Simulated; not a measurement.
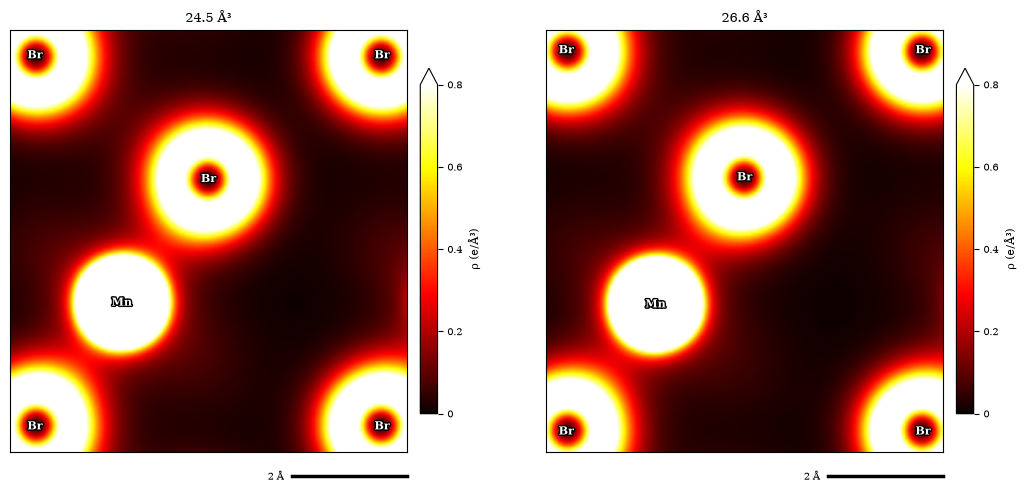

MnBr₂. The valence pseudo-density of cells scaled evenly to different volumes (given per atom above each panel), on the (110) plane of each (indices in the axes of the cell below), at one length scale and on one colour scale.

Spin-polarised.

The calculation used an electronic-structure code, Kohn-Sham DFT of a periodic cell, LDA, built-in PAW.

Core electrons are frozen (PAW), and the valence fields are smoothed inside the atomic spheres.

The largest cell:

```yaml
crystal:
  lattice:
    - [3.84530, 0.00000, 0.00000]
    - [-1.92265, 3.33013, 0.00000]
    - [0.00000, 0.00000, 6.23099]
  atoms:
    - { symbol: Br, position: [0.66667, 0.33333, 0.75000] }
    - { symbol: Br, position: [0.33333, 0.66667, 0.25000] }
    - { symbol: Mn, position: [0.00000, 0.00000, 0.00000] }
```

| volume (Å³/atom) | Mn–Br contact in the plane (Å) | ρ at its midpoint (e/Å³) | pressure (GPa) | gap on the mesh (eV) | largest moment (μB) | 
| --- | --- | --- | --- | --- | --- |
| 24.51 | 2.639 | 0.337 | −0.9 | 0.86 | 4.33 | 
| 25.03 | 2.658 | ? | ? | ? | ? | 
| 26.60 | 2.712 | 0.298 | −4.2 | 1.17 | 4.40 | 

Q: Estimate the missing row, and compare with the calculation.

A: Over the known rows ln ρ falls by 1.68 per Å of Mn–Br distance (the line through the two), which gives 0.326 e/Å³ at 2.658 Å; the calculation gives 0.327 e/Å³. For the pressure, a straight line in volume between the neighbouring rows gives −1.7 GPa; the calculation gives −1.9. For the gap on the mesh, a straight line in volume between the neighbouring rows gives 0.94 eV; the calculation gives 0.94. For the largest moment, a straight line in volume between the neighbouring rows gives 4.35 μB; the calculation gives 4.35.

Cost: 3 timed runs behind this (LDA single point; inputs of 3 atoms) took 7 to 9.9 s of wall time each, on 2 threads of AMD EPYC 7R43 (Zen 3). Launch command: `dft run input.yaml --threads 2 --pin off --max-ram 5632MiB --backend cpu --events-out ev --progress --plain --runs-dir out`. The hosts were shared with other jobs. The program was a development build.
